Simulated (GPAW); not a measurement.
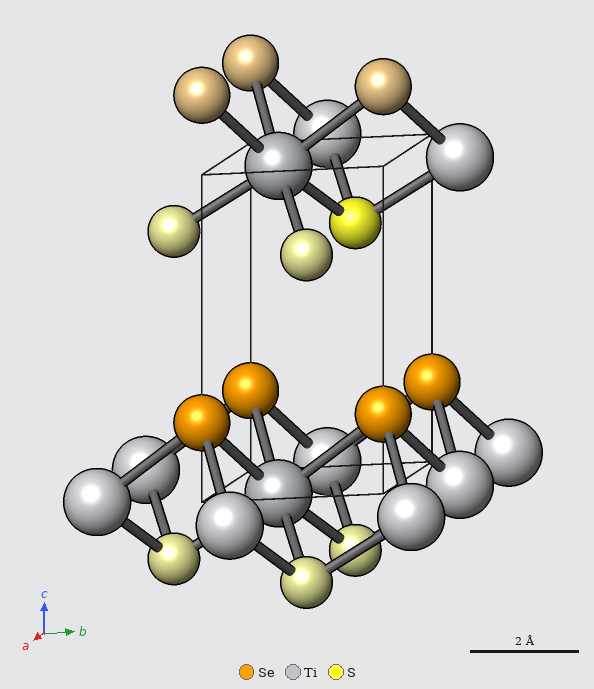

TiSeS, space group P3m1 (No. 156), a = 3.488 Å, b = 3.488 Å, c = 6.182 Å, α = 90.00°, β = 90.00°, γ = 120.00°. A ball-and-stick rendering, viewed slightly off an axis. The wireframe shows the conventional unit cell. Bonds that leave the box are completed with the atoms at their other ends, in fainter colours. The cell is a structure listed in the Materials Project. It needn't be the stable form of this composition.

One fixed geometry was run with a growing Hubbard U on Ti d. Alike in all runs: GPAW 26.7.0; functional PBEsol; potentials PAW data sets generated in the run's folder for this functional; cutoff 600 eV; k mesh 8 × 8 × 4 on the run's cell of 3 atoms; occupations fermi-dirac, width 0.05 eV; no spin polarisation; no spin-orbit coupling.

```tsv
U (eV)	gap (eV)	pressure (GPa)
0	metal	-2.7
1	metal	-2.1
2	metal	-1.5
3	metal	-0.8
4	0.07	0.0
6	?	?
8	0.73	2.8
```

Fill in the row that is left out.

At U = 6 eV the run gave a gap of 0.38 eV and a pressure of 1.4 GPa. A straight line between the neighbouring rows gives 0.40 eV, which is close.

Where does the gap open?

Between U = 3 and 4 eV; it reaches 0.73 eV at U = 8 eV.

Total energies at different U can't be compared. Gaps are the least found among the computed k-points, which can miss the band edges.

Caveat: GGAs such as PBE, without a dispersion term, bind van der Waals layers too weakly, while LDA tends to overbind them; gaps of a few tenths of an eV or less are fragile: at this level of theory the bands may already be inverted off the mesh, while measured gaps, where the compound is known, are often wider than semilocal functionals give.

Wall-clock times with 3 atoms in the input: PBEsol band structure, 64 s; PBEsol+U band structure (6 runs), 63 to 71 s each. They ran on one thread of Arm Neoverse V2. Each time covers all that its run computed. The hosts were shared with other jobs.
